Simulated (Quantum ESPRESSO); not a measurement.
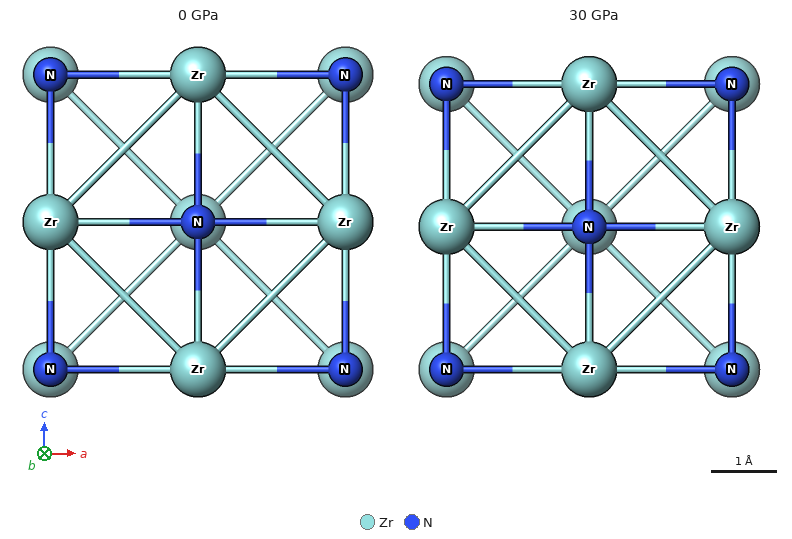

A crystal of ZrN (set up in Fm-3m), relaxed (cell and atoms) at several target pressures. The picture shows the first and the last member. Style: ball-and-stick. Shown: the conventional cell (4 times the calculation's cell), along the b axis. Lengths and directions refer to the drawn axes.

Computed with Quantum ESPRESSO 7.5: PBE, SSSP 1.3 efficiency PBE. (plane-wave cutoff 938.8 eV; k-point mesh 10 × 10 × 10; occupations fermi-dirac; smearing width 0.05 eV; no spin polarisation)

```
pressure (GPa)  volume (Å³/atom)  a (Å)
             0            12.106  4.592
             2            12.011  4.580
             5            11.876  4.563
            10            11.667  4.536
            20                 ?      ?
            30            10.982  4.445
```

One row is withheld. What does the calculation give there?

Murnaghan's form V = V₀(1 + B′P/B₀)^(−1/B′), with V₀ = 12.106 Å³ from the row at zero pressure, fits the other rows with B₀ = 251 GPa and B′ = 4.08 (largest miss 0.001 Å³). At 20 GPa it gives 12.106 × (1 + 4.08 × 20/251)^(−1/4.08) = 11.299 Å³ per atom. The calculation gives 11.298 Å³/atom (a = 4.488 Å). The estimate is 0.001 Å³/atom too high. From the first member to the last: Zr–Zr 3.247 → 3.143 Å, N–Zr 2.296 → 2.223 Å.

The whole series:

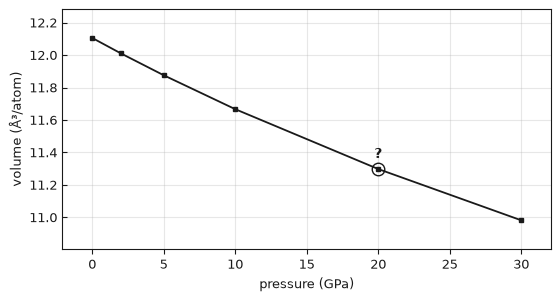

Whether another phase lies lower wasn't checked.

Timing: 6 timed runs behind this (PBE cell relaxation; inputs of 2 atoms) needed 2.2 to 3.2 min of wall time each (median 2.5 min), on one thread of Intel Xeon Platinum 8259CL (Skylake/Cascade Lake). Launch command: `OMP_NUM_THREADS=1 pw.x -in pw.in > pw.out`. The hosts were shared with other jobs, which can slow a run.
